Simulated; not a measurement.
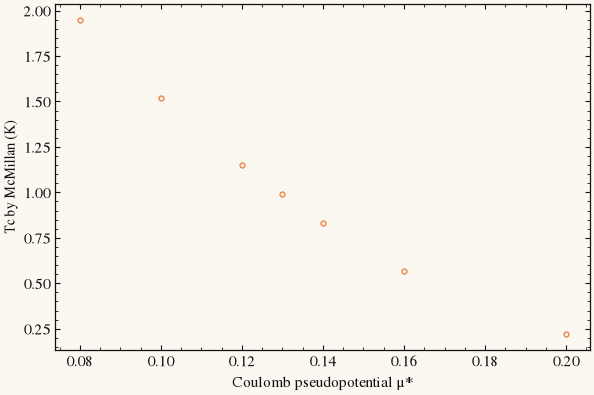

The picture above shows the Tc by McMillan against Coulomb pseudopotential μ*.

Method: plane-wave density functional theory, PAW datasets, Methfessel-Paxton smearing 0.2 eV: electron-phonon coupling from a displaced supercell and closed forms of the transition temperature against the Coulomb pseudopotential; spin fluctuations left out. Level: PBEsol, no spin polarisation.

> For which of these solids was it computed?
A. LiHg, Pm-3m (No. 221), 17.2 Å³/atom
B. SrHg, Pm-3m (No. 221), 30.0 Å³/atom
C. Ti₂Pd, I4/mmm (No. 139), 15.5 Å³/atom

A, LiHg: Tc by McMillan from 0.22 K to 1.95 K. The others give: SrHg, Tc by McMillan from 0.00 K to 0.29 K; Ti₂Pd, Tc by McMillan from 0.00 K to 0.10 K.

For LiHg, limits of the calculation: no spin-orbit coupling, which matters for these elements; not converged in the fine mesh; small supercell, couplings not converged in it.

For SrHg, limits of the calculation: no spin-orbit coupling, which matters for these elements; not converged in the fine mesh; small supercell, couplings not converged in it.

For Ti₂Pd, limits of the calculation: small supercell, couplings not converged in it.

Run times: 3 timed runs behind this (PBEsol phonon) took 30 s to 17 min of wall time each, on 8 threads of AMD EPYC 7R43 (Zen 3) or Intel Xeon at 2.7 GHz. Launch command: `dft run input.yaml --threads 8 --pin off --max-ram 15360MiB --backend cpu --events-out ev --progress --plain --runs-dir out`. The hosts were shared, so the times are rough. The program was a development build.
